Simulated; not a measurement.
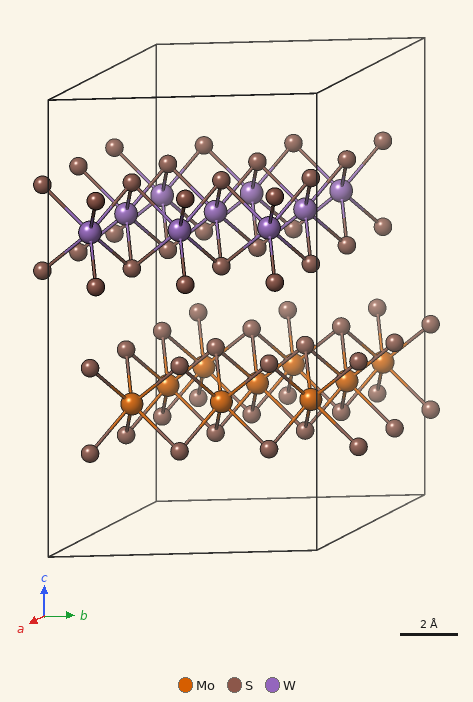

Fig. 1: The structure (ball-and-stick view of the 3 × 3 repeat of the cell, with the vacuum cut short, seen slightly off an axis; bonded neighbours outside the cell are drawn too).

**Run report: MoWS$_{4}$, single-point calculation (part 1 of 2)**

- system: MoWS$_{4}$ (P3m1, 6 atoms in the cell)
- method: DFT LDA+U+J, scalar-relativistic, plane waves, PAW, U = 4 eV, J = 0.7 eV on Mo atom 1 d; U = 4 eV, J = 0.7 eV on W atom 6 d, spin-polarised

The structure derives from a Materials Project entry. It belongs to a series of runs on one base structure; here: natural orbitals of the symmetric run, filled by rank. Figures and captions count atoms from 1; the log counts them from 0 in places.

### What the program printed
```
Mo: projections on atomic orbitals take those of the free atom [Ar 3d10] 4s2 4p6 4d5 5s1, of charge +0.00 (hamiltonian.pseudopotentials.projection_atoms); the dataset's partial waves leave at most 6.0e-6 of an orbital's norm unspanned inside its sphere
S: projections on atomic orbitals take those of the free atom [Ne] 3s2 3p4, of charge +0.00 (hamiltonian.pseudopotentials.projection_atoms); the dataset's partial waves leave at most 1.6e-7 of an orbital's norm unspanned inside its sphere
W: projections on atomic orbitals take those of the free atom [Kr 4d10 4f14] 5s2 5p6 5d4 6s2, of charge +0.00 (hamiltonian.pseudopotentials.projection_atoms); the dataset's partial waves leave at most 6.5e-5 of an orbital's norm unspanned inside its sphere
Engine: dft, aarch64-unknown-linux-gnu
Pseudopotentials: kind: paw
Pseudopotential: Mo, paw, valence charge 14, recommended cutoff 420 eV (normal), Mo.paw
Pseudopotential: S, paw, valence charge 6, recommended cutoff 420 eV (normal), S.paw
Pseudopotential: W, paw, valence charge 14, recommended cutoff 420 eV (normal), W.paw
Functional definition: SPW92
  exchange = slater_x
  correlation = pw_c
Crystal: 6 atoms, lattice volume = 189.870 Å³
Basis set: ecut = 420 eV, 3721 PW (Γ)
Bands: 34, of which v1, the nominal top of the filled ones, is band 26 counted from 1 (25 counted from 0)
Symmetry: 6 space group operations
Space group: P3m1 (ITA 156), of the structure as read, at distance tolerance 5.7e-5 Å
Magnetic group: BNS 156.49 (UNI 1279), of the structure as read, at distance tolerance 5.7e-5 Å
k-points: 8 of 49 (time reversal used)
Non-local potential: Mo, projectors of the file, l = 0: 3, l = 1: 2, l = 2: 2, l = 3: 1
Non-local potential: S, projectors of the file, l = 0: 2, l = 1: 2, l = 2: 2
Non-local potential: W, projectors of the file, l = 0: 3, l = 1: 2, l = 2: 2, l = 3: 1
PAW form: soft (Blöchl's): semilocal exchange-correlation on the pseudo side does not see the compensation charge
PAW frozen core: Mo, regenerated for the run's functional, and the local potential with it (the file was generated under x = pbe(κ = 0.804, μ = 0.2195149727645171), c = pbe(β = 0.06672455060314922))
PAW frozen core: S, regenerated for the run's functional, and the local potential with it (the file was generated under x = pbe(κ = 0.804, μ = 0.2195149727645171), c = pbe(β = 0.06672455060314922))
PAW frozen core: W, regenerated for the run's functional, and the local potential with it (the file was generated under x = pbe(κ = 0.804, μ = 0.2195149727645171), c = pbe(β = 0.06672455060314922))
PAW one-centre angular grid: Mo, 590 points (default); XC on 64 Gauss nodes
PAW one-centre angular grid: S, 110 points (default); XC on 64 Gauss nodes
PAW one-centre angular grid: W, 590 points (default); XC on 64 Gauss nodes
Starting moments: Σ|m| = 4 μB on 2 of 6 sites
Initial wavefunctions: pseudopotential atomic-orbital guess
Functional: x = slater, c = lda
SCF iter   1: F=—  HF=-18444.748309 eV  |F-HF|=—  |Δ(HF+E_count)|=         —  Δρ=5.26e-2 (↑5.26e-2 ↓3.66e-2)  dr2=1.17e1  dr2_m=1.94e0  M=1.589 μB ∫|m|=2.353 μB  β_m=0.30  ethr=3.10e-3  ⟨swp⟩=10.0  Hψ=3073  notcnv=0  defer=1
preconditioner: auto → none  [insulator: Δε(μ)=0.107 eV  Ē_g=9.475 eV  σ=0.050 eV  W_gap=0.67  n_scr=14 (ndim 8)  ℏωp=16.2 eV  f_vac=0.402  D(μ)=2.76/eV (n_scr^D=10)  ε∞_Penn≈3.9]
SCF iter   2: F=—  HF=-18444.731954 eV  |F-HF|=—  |Δ(HF+E_count)|=   1.64e-2  Δρ=3.94e-2 (↑2.01e-2 ↓3.94e-2)  dr2=6.09e1  dr2_m=7.70e-1  M=0.449 μB ∫|m|=2.659 μB  β_m=0.30  ethr=3.10e-3  ⟨swp⟩=4.0  Hψ=1501  notcnv=0  defer=31
SCF iter   3: F=—  HF=-18463.336843 eV  |F-HF|=—  |Δ(HF+E_count)|=    1.86e1  Δρ=9.17e-2 (↑9.17e-2 ↓6.48e-2)  dr2=1.51e3  dr2_m=1.01e0  M=1.302 μB ∫|m|=1.624 μB  β_m=0.30  ethr=3.10e-3  ⟨swp⟩=5.8  Hψ=1372  notcnv=0  defer=43
SCF iter   4: F=—  HF=-18443.075986 eV  |F-HF|=—  |Δ(HF+E_count)|=    2.03e1  Δρ=1.64e-2 (↑1.64e-2 ↓1.60e-2)  dr2=9.57e0  dr2_m=1.93e-1  M=1.103 μB ∫|m|=2.280 μB  β_m=0.30  ethr=3.10e-3  ⟨swp⟩=4.1  Hψ=1214  notcnv=0  defer=20
SCF iter   5: F=—  HF=-18442.755904 eV  |F-HF|=—  |Δ(HF+E_count)|=   3.20e-1  Δρ=1.19e-2 (↑9.59e-3 ↓1.19e-2)  dr2=3.69e0  dr2_m=1.17e-1  M=1.110 μB ∫|m|=2.233 μB  β_m=0.30  ethr=3.10e-3  ⟨swp⟩=3.1  Hψ=955  notcnv=0  defer=22
SCF iter   6: F=—  HF=-18442.654887 eV  |F-HF|=—  |Δ(HF+E_count)|=   1.01e-1  Δρ=8.76e-3 (↑6.81e-3 ↓8.76e-3)  dr2=1.37e0  dr2_m=6.69e-2  M=1.217 μB ∫|m|=2.255 μB  β_m=0.30  ethr=3.10e-3  ⟨swp⟩=3.0  Hψ=840  notcnv=0  defer=22
SCF iter   7: F=—  HF=-18442.582528 eV  |F-HF|=—  |Δ(HF+E_count)|=   7.24e-2  Δρ=6.26e-3 (↑3.98e-3 ↓6.26e-3)  dr2=8.46e-1  dr2_m=3.45e-2  M=1.206 μB ∫|m|=2.265 μB  β_m=0.30  ethr=2.64e-3  ⟨swp⟩=2.1  Hψ=644  notcnv=0  defer=20
SCF iter   8: F=—  HF=-18442.542597 eV  |F-HF|=—  |Δ(HF+E_count)|=   3.99e-2  Δρ=3.51e-3 (↑3.40e-3 ↓3.51e-3)  dr2=3.06e-1  dr2_m=1.55e-2  M=1.305 μB ∫|m|=2.305 μB  β_m=0.30  ethr=1.63e-3  ⟨swp⟩=1.1  Hψ=664  notcnv=0  defer=34
SCF iter   9: F=—  HF=-18442.543775 eV  |F-HF|=—  |Δ(HF+E_count)|=   1.18e-3  Δρ=3.33e-3 (↑1.96e-3 ↓3.33e-3)  dr2=2.99e-1  dr2_m=1.02e-2  M=1.267 μB ∫|m|=2.288 μB  β_m=0.30  ethr=5.89e-4  ⟨swp⟩=1.1  Hψ=517  notcnv=0  defer=38
SCF iter  10: F=—  HF=-18442.545323 eV  |F-HF|=—  |Δ(HF+E_count)|=   1.55e-3  Δρ=2.09e-3 (↑2.09e-3 ↓2.04e-3)  dr2=1.16e-1  dr2_m=4.81e-3  M=1.351 μB ∫|m|=2.320 μB  β_m=0.30  ethr=5.75e-4  ⟨swp⟩=1.1  Hψ=507  notcnv=0  defer=38
Mixer restart at iter 10: flushing history
spin-set hold released at iteration 10 (site moments contracting): the magnetisation degrees of freedom join the quasi-Newton model from the next iteration; the mixer history was flushed
SCF iter  11: F=—  HF=-18442.769192 eV  |F-HF|=—  |Δ(HF+E_count)|=   2.24e-1  Δρ=7.52e-3 (↑6.77e-3 ↓7.52e-3)  dr2=7.56e0  dr2_m=1.62e-2  M=0.798 μB ∫|m|=2.203 μB  β_m=0.30  ethr=2.23e-4  ⟨swp⟩=3.8  Hψ=1099  notcnv=0  defer=21
Mixer restart at iter 11: flushing history
SCF iter  12: F=—  HF=-18442.774654 eV  |F-HF|=—  |Δ(HF+E_count)|=         —  Δρ=3.19e-3 (↑1.59e-3 ↓3.19e-3)  dr2=6.72e-1  dr2_m=4.19e-3  M=1.175 μB ∫|m|=2.260 μB  β_m=0.30  ethr=2.23e-4  ⟨swp⟩=3.3  Hψ=904  notcnv=0  defer=28
SCF iter  13: F=—  HF=-18446.406121 eV  |F-HF|=—  |Δ(HF+E_count)|=    3.63e0  Δρ=2.02e-2 (↑2.02e-2 ↓1.89e-2)  dr2=4.97e1  dr2_m=1.17e-1  M=0.286 μB ∫|m|=2.338 μB  β_m=0.16  ethr=2.23e-4  ⟨swp⟩=5.8  Hψ=1655  notcnv=0  defer=40  recentre
SCF iter  14: F=—  HF=-18444.480328 eV  |F-HF|=—  |Δ(HF+E_count)|=    1.93e0  Δρ=1.04e-2 (↑8.28e-3 ↓1.04e-2)  dr2=1.31e1  dr2_m=3.23e-2  M=0.530 μB ∫|m|=2.122 μB  β_m=0.04  ethr=2.23e-4  ⟨swp⟩=5.1  Hψ=1490  notcnv=0  defer=24
SCF iter  15: F=—  HF=-18445.153819 eV  |F-HF|=—  |Δ(HF+E_count)|=   6.73e-1  Δρ=7.55e-3 (↑7.40e-3 ↓7.55e-3)  dr2=6.74e-2  dr2_m=9.12e-2  M=0.676 μB ∫|m|=1.788 μB  β_m=0.03  ethr=2.23e-4  ⟨swp⟩=3.2  Hψ=988  notcnv=0  defer=32
SCF iter  16: F=—  HF=-18446.202674 eV  |F-HF|=—  |Δ(HF+E_count)|=    1.05e0  Δρ=9.11e-3 (↑9.11e-3 ↓8.95e-3)  dr2=6.03e-2  dr2_m=1.34e-1  M=0.450 μB ∫|m|=1.562 μB  β_m=0.11  ethr=1.30e-4  ⟨swp⟩=2.4  Hψ=867  notcnv=0  defer=28
SCF iter  17: F=—  HF=-18447.783863 eV  |F-HF|=—  |Δ(HF+E_count)|=    1.58e0  Δρ=1.15e-2 (↑1.15e-2 ↓1.01e-2)  dr2=3.94e-2  dr2_m=1.93e-1  M=0.000 μB ∫|m|=0.804 μB  β_m=0.15  ethr=1.16e-4  ⟨swp⟩=3.1  Hψ=1259  notcnv=0  defer=30
SCF iter  18: F=—  HF=-18447.927922 eV  |F-HF|=—  |Δ(HF+E_count)|=   1.44e-1  Δρ=8.09e-3 (↑8.09e-3 ↓8.02e-3)  dr2=2.13e-2  dr2_m=1.08e-1  M=0.000 μB ∫|m|=0.664 μB  β_m=0.21  ethr=7.57e-5  ⟨swp⟩=2.6  Hψ=1037  notcnv=0  defer=35
SCF iter  19: F=—  HF=-18448.114539 eV  |F-HF|=—  |Δ(HF+E_count)|=   1.87e-1  Δρ=4.33e-3 (↑4.33e-3 ↓4.12e-3)  dr2=2.47e-2  dr2_m=2.82e-2  M=0.000 μB ∫|m|=0.369 μB  β_m=0.30  ethr=4.10e-5  ⟨swp⟩=2.6  Hψ=967  notcnv=0  defer=37
SCF iter  20: F=—  HF=-18448.161906 eV  |F-HF|=—  |Δ(HF+E_count)|=   4.74e-2  Δρ=3.07e-3 (↑3.07e-3 ↓2.35e-3)  dr2=9.04e-2  dr2_m=1.01e-2  M=0.000 μB ∫|m|=0.213 μB  β_m=0.28  ethr=4.10e-5  ⟨swp⟩=2.3  Hψ=971  notcnv=0  defer=42
SCF iter  21: F=—  HF=-18448.168439 eV  |F-HF|=—  |Δ(HF+E_count)|=   6.53e-3  Δρ=2.20e-3 (↑2.20e-3 ↓1.58e-3)  dr2=2.24e-2  dr2_m=5.24e-3  M=0.000 μB ∫|m|=0.132 μB  β_m=0.34  ethr=4.10e-5  ⟨swp⟩=2.1  Hψ=805  notcnv=0  defer=42
SCF iter  22: F=—  HF=-18448.173702 eV  |F-HF|=—  |Δ(HF+E_count)|=   5.26e-3  Δρ=1.50e-3 (↑1.50e-3 ↓1.03e-3)  dr2=1.22e-2  dr2_m=2.35e-3  M=0.000 μB ∫|m|=0.102 μB  β_m=0.37  ethr=4.10e-5  ⟨swp⟩=2.0  Hψ=625  notcnv=0  defer=42
SCF iter  23: F=—  HF=-18448.176129 eV  |F-HF|=—  |Δ(HF+E_count)|=   2.43e-3  Δρ=9.45e-4 (↑8.82e-4 ↓9.45e-4)  dr2=8.58e-3  dr2_m=8.20e-4  M=0.000 μB ∫|m|=0.074 μB  β_m=0.33  ethr=2.35e-5  ⟨swp⟩=2.4  Hψ=857  notcnv=0  defer=42
SCF iter  24: F=—  HF=-18448.176745 eV  |F-HF|=—  |Δ(HF+E_count)|=   6.16e-4  Δρ=5.43e-4 (↑5.43e-4 ↓4.51e-4)  dr2=8.78e-4  dr2_m=3.33e-4  M=0.000 μB ∫|m|=0.061 μB  β_m=0.42  ethr=1.65e-5  ⟨swp⟩=2.3  Hψ=796  notcnv=0  defer=34
SCF iter  25: F=—  HF=-18448.177695 eV  |F-HF|=—  |Δ(HF+E_count)|=   9.49e-4  Δρ=3.16e-4 (↑2.89e-4 ↓3.16e-4)  dr2=1.33e-4  dr2_m=1.37e-4  M=0.000 μB ∫|m|=0.044 μB  β_m=0.62  ethr=1.69e-6  ⟨swp⟩=2.5  Hψ=817  notcnv=0  defer=34
SCF iter  26: F=—  HF=-18448.178525 eV  |F-HF|=—  |Δ(HF+E_count)|=   8.30e-4  Δρ=2.68e-4 (↑2.68e-4 ↓2.11e-4)  dr2=1.26e-3  dr2_m=3.67e-5  M=0.000 μB ∫|m|=0.025 μB  β_m=0.50  ethr=2.55e-7  ⟨swp⟩=3.1  Hψ=1079  notcnv=0  defer=34  recentre
SCF iter  27: F=—  HF=-18448.178447 eV  |F-HF|=—  |Δ(HF+E_count)|=   7.82e-5  Δρ=1.69e-4 (↑1.34e-4 ↓1.69e-4)  dr2=2.48e-4  dr2_m=2.70e-5  M=0.000 μB ∫|m|=0.022 μB  β_m=0.49  ethr=2.55e-7  ⟨swp⟩=3.5  Hψ=1161  notcnv=0  defer=34
SCF iter  28: F=—  HF=-18448.178557 eV  |F-HF|=—  |Δ(HF+E_count)|=   1.10e-4  Δρ=7.18e-5 (↑7.11e-5 ↓7.18e-5)  dr2=1.46e-5  dr2_m=7.03e-6  M=0.000 μB ∫|m|=0.011 μB  β_m=0.62  ethr=2.55e-7  ⟨swp⟩=2.0  Hψ=805  notcnv=0  defer=34
SCF iter  29: F=—  HF=-18448.178502 eV  |F-HF|=—  |Δ(HF+E_count)|=   5.54e-5  Δρ=6.98e-5 (↑5.84e-5 ↓6.98e-5)  dr2=2.41e-4  dr2_m=2.21e-6  M=0.000 μB ∫|m|=0.006 μB  β_m=0.45  ethr=2.82e-8  ⟨swp⟩=3.0  Hψ=999  notcnv=0  defer=34  recentre
SCF iter  30: F=—  HF=-18448.178498 eV  |F-HF|=—  |Δ(HF+E_count)|=   3.87e-6  Δρ=6.55e-5 (↑5.55e-5 ↓6.55e-5)  dr2=2.01e-4  dr2_m=2.17e-6  M=0.000 μB ∫|m|=0.006 μB  β_m=0.32  ethr=2.82e-8  ⟨swp⟩=3.1  Hψ=1045  notcnv=0  defer=34
SCF iter  31: F=—  HF=-18448.178488 eV  |F-HF|=—  |Δ(HF+E_count)|=   1.00e-5  Δρ=3.45e-5 (↑2.91e-5 ↓3.45e-5)  dr2=5.00e-6  dr2_m=1.44e-6  M=0.000 μB ∫|m|=0.003 μB  β_m=0.34  ethr=2.82e-8  ⟨swp⟩=2.4  Hψ=934  notcnv=0  defer=34
SCF iter  32: F=—  HF=-18448.178491 eV  |F-HF|=—  |Δ(HF+E_count)|=   3.28e-6  Δρ=1.83e-5 (↑1.63e-5 ↓1.83e-5)  dr2=5.54e-7  dr2_m=4.45e-7  M=0.000 μB ∫|m|=0.002 μB  β_m=0.47  ethr=9.61e-9  ⟨swp⟩=2.1  Hψ=734  notcnv=0  defer=34
SCF iter  33: F=—  HF=-18448.178493 eV  |F-HF|=—  |Δ(HF+E_count)|=   1.57e-6  Δρ=1.24e-5 (↑1.23e-5 ↓1.24e-5)  dr2=2.71e-6  dr2_m=9.47e-8  M=0.000 μB ∫|m|=0.001 μB  β_m=0.38  ethr=1.07e-9  ⟨swp⟩=3.0  Hψ=1010  notcnv=0  defer=34
iter 34 did not close the SCF: its close was put off for a magnetic moment that had not settled (scf_convergence_deferred on its scf_iter line)
SCF iter  34: F=-18448.178493 eV  HF=-18448.178493 eV  |F-HF|=9.90e-8  |Δ(HF+E_count)|=   9.80e-8  Δρ=5.28e-6 (↑5.16e-6 ↓5.28e-6)  dr2=4.10e-8  dr2_m=3.79e-8  M=0.000 μB ∫|m|=0.001 μB  β_m=0.68  ethr=1.92e-10  ⟨swp⟩=16.4  Hψ=4963  notcnv=0
iter 35 did not close the SCF: its close was put off for a magnetic moment that had not settled (scf_convergence_deferred on its scf_iter line)
SCF iter  35: F=-18448.178493 eV  HF=-18448.178493 eV  |F-HF|=4.45e-9  |Δ(HF+E_count)|=   1.75e-7  Δρ=2.92e-6 (↑2.92e-6 ↓2.86e-6)  dr2=4.17e-8  dr2_m=1.27e-8  M=0.000 μB ∫|m|=0.000 μB  β_m=0.84  ethr=7.89e-11  ⟨swp⟩=8.1  Hψ=3882  notcnv=0
SCF iter  36: F=—  HF=-18448.178493 eV  |F-HF|=—  |Δ(HF+E_count)|=   1.39e-7  Δρ=4.59e-6 (↑4.24e-6 ↓4.59e-6)  dr2=5.10e-7  dr2_m=3.27e-9  M=0.000 μB ∫|m|=0.000 μB  β_m=0.59  ethr=7.89e-11  ⟨swp⟩=2.8  Hψ=1083  notcnv=0  recentre
iter 37 did not close the SCF: its close was put off for a magnetic moment that had not settled (scf_convergence_deferred on its scf_iter line)
SCF iter  37: F=-18448.178493 eV  HF=-18448.178493 eV  |F-HF|=5.72e-8  |Δ(HF+E_count)|=   5.13e-8  Δρ=1.88e-6 (↑1.88e-6 ↓1.56e-6)  dr2=6.92e-8  dr2_m=2.41e-9  M=0.000 μB ∫|m|=0.000 μB  β_m=0.55  ethr=7.89e-11  ⟨swp⟩=8.0  Hψ=3953  notcnv=0
iter 38 did not close the SCF: its close was put off for a magnetic moment that had not settled (scf_convergence_deferred on its scf_iter line)
SCF iter  38: F=-18448.178493 eV  HF=-18448.178493 eV  |F-HF|=4.93e-8  |Δ(HF+E_count)|=   7.79e-9  Δρ=1.11e-6 (↑1.11e-6 ↓1.06e-6)  dr2=5.38e-8  dr2_m=8.17e-10  M=0.000 μB ∫|m|=0.000 μB  β_m=0.42  ethr=7.89e-11  ⟨swp⟩=7.9  Hψ=3630  notcnv=0
iter 39 did not close the SCF: its close was put off for a magnetic moment that had not settled (scf_convergence_deferred on its scf_iter line)
SCF iter  39: F=-18448.178493 eV  HF=-18448.178493 eV  |F-HF|=2.87e-9  |Δ(HF+E_count)|=   1.32e-9  Δρ=5.72e-7 (↑5.72e-7 ↓5.51e-7)  dr2=4.27e-9  dr2_m=3.82e-10  M=0.000 μB ∫|m|=0.000 μB  β_m=0.47  ethr=7.89e-11  ⟨swp⟩=7.9  Hψ=3376  notcnv=0
iter 40 did not close the SCF: its close was put off for a magnetic moment that had not settled (scf_convergence_deferred on its scf_iter line)
SCF iter  40: F=-18448.178493 eV  HF=-18448.178493 eV  |F-HF|=5.93e-10  |Δ(HF+E_count)|=   1.45e-9  Δρ=3.31e-7 (↑3.31e-7 ↓3.17e-7)  dr2=1.05e-9  dr2_m=1.44e-10  M=0.000 μB ∫|m|=0.000 μB  β_m=0.57  ethr=8.21e-12  ⟨swp⟩=7.0  Hψ=3266  notcnv=0
SCF iter  41: F=-18448.178493 eV  HF=-18448.178493 eV  |F-HF|=3.71e-10  |Δ(HF+E_count)|=  7.46e-10  Δρ=1.56e-7 (↑1.56e-7 ↓1.53e-7)  dr2=4.42e-10  dr2_m=2.35e-11  M=0.000 μB ∫|m|=0.000 μB  ethr=2.01e-12  ⟨swp⟩=6.3  Hψ=3149  notcnv=0
WARN: the starting moments were not kept: the SCF closed with an absolute magnetisation of 2.0e-5 μB, where they sum to 4 μB in size (2 sites). That is at most 0.1 of that sum. Measured as dr2_m measures the in/out step, that magnetisation stands 5.1e-11 eV from none, at or under the dr2_threshold of 1.0e-7 eV: it is no larger than a step whose dr2_m would equal this threshold. The system may hold no moment; this SCF shows only that its start led to no more than that. To try another start: raise the starting moments (crystal.atoms[].spin, magnetization.per_species, magnetization.initial_magnetization, or on a non-collinear deck that types none of these the spinor_matrix: blocks that start its atoms; where the total moment is fixed, keep their sum and leave initial_magnetization as it is; typed ones take the place of any that the run laid by itself, positive ones on a crystal's lanthanoids without a Hubbard term where scf.initial_density.shell_occupations: [] is typed) or, if the notice of its spin-set hold's release reads "site moments contracting" or "site moments show no strong build", lengthen the hold (scf.mixing.spin_hold: { on: { confirm: 4 } }). Each may lead to a state that holds a moment. A second SCF, from the converged charge density, with the starting moments and any scf.initial_density.shell_occupations laid on it anew, would have followed, and was not run: the deck does not ask for one (magnetization.retry_lost_moments is false, the default). To let it run, set magnetization.retry_lost_moments: true and run the deck again, where that key's refused combinations let it; where memory then withholds it, that run's warning says so.
WARN: hamiltonian.hubbard: on 4 of 4 specified blocks the occupation matrix of this SCF's result fails the test of the specified filling. At site 0 ↑ (sites count from 0 in the list of atoms of the cell that this SCF solves) the least filled combination of the orbitals specified full has occupation 0.532, and the fullest combination of the orbitals specified empty has occupation 0.467; the filling counts as kept where the first is at least 0.75 and exceeds the second by more than 0.25. The same holds at site 0 ↓, site 5 ↑, site 5 ↓. The state of this SCF's result may not hold the specified filling, though these bounds can also misjudge a state that does. This warning does not say which state is lower in energy, or whether the specified filling is a self-consistent state at all; see hamiltonian.hubbard.sites[].starting_ns, Limitations, and scf.initial_density.shell_occupations in the input reference
SCF 1 converged in 41 iterations: F = -18448.178493 eV  dr2 = 4.42e-10
  greatest PAW one-centre occupation: 1.000 electrons in one spin orbital (limit 2), on the W atom at site 5 (counted from 0), in its partial waves of l = 0
```

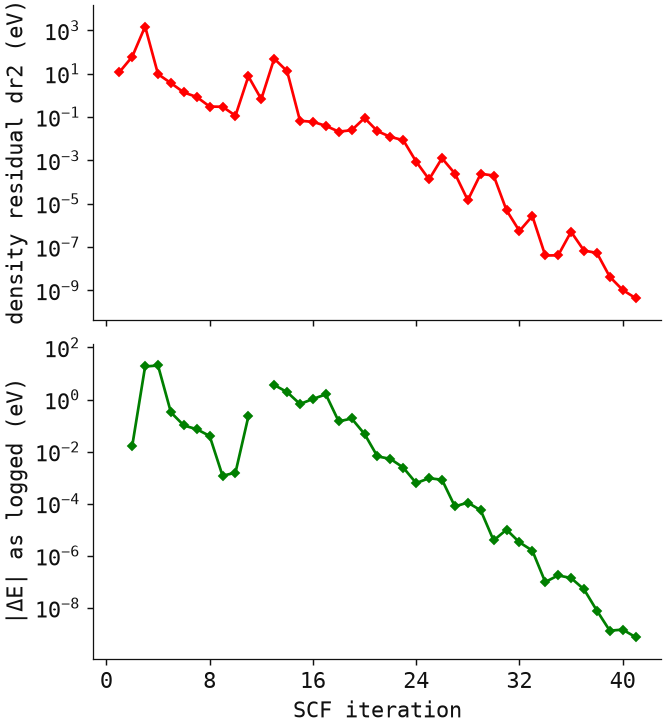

Fig. 2: Convergence of the self-consistent field: density residual dr2 and size of the energy change against the SCF iteration. The residual falls unevenly and jumps up by a factor of two or more 9 times on the way down.

The run behind this (6 atoms in its input) took 13 s (wall time) on 4 threads of Arm Neoverse V1, with a peak memory of 0.57 GiB. Command: `dft run input.yaml --threads 4 --pin off --max-ram 6144MiB --backend cpu --events-out ev --progress --plain --runs-dir out`. The host was shared, so the time is rough. The program was a development build.
